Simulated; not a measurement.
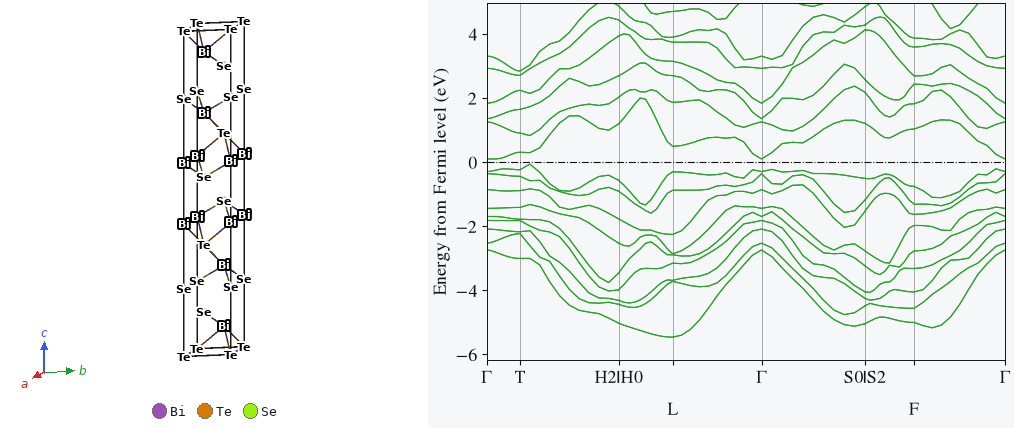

Band structure, beside the structure. Energies are counted from the Fermi level.

System: Bi2TeSe2, space group R-3m (No. 166), 5 atoms in the cell, Bi2TeSe2 type.

```
Bi Te Se
1.0
     2.10548    1.21560    9.58380
    -2.10548    1.21560    9.58380
     0.00000   -2.43120    9.58380
Bi Te Se
2 1 2
Direct
  0.40623 0.40623 0.40623
  0.59377 0.59377 0.59377
  0.00000 0.00000 0.00000
  0.20766 0.20766 0.20766
  0.79234 0.79234 0.79234
```

Computed with an electronic-structure code: DFT PBEsol, spin-orbit coupling, plane waves, PAW, 8×8×8 k mesh, 420 eV cutoff.

### What does the band structure say about the gap?

The bands leave a gap. The gap along this path is 0.16 eV and indirect, from the valence-band top between T and H2 to the conduction-band bottom at Γ; the smallest direct gap is 0.34 eV, between Γ and T.

### How much do the top valence band and the lowest conduction band disperse along the path?

The top valence band spans 1.3 eV and the lowest conduction band 1.9 eV.

### What are the direct gaps at Γ, T and L?

The direct gaps are 0.39 eV at Γ, 0.55 eV at T and 0.79 eV at L.

Run time: the PBEsol single point with spin-orbit coupling behind this (5 atoms in its input) took 3.1 min (wall time) on 8 threads of AMD EPYC 7R43 (Zen 3), with a peak memory of 3.2 GiB. The host was shared, and the program was a development build.
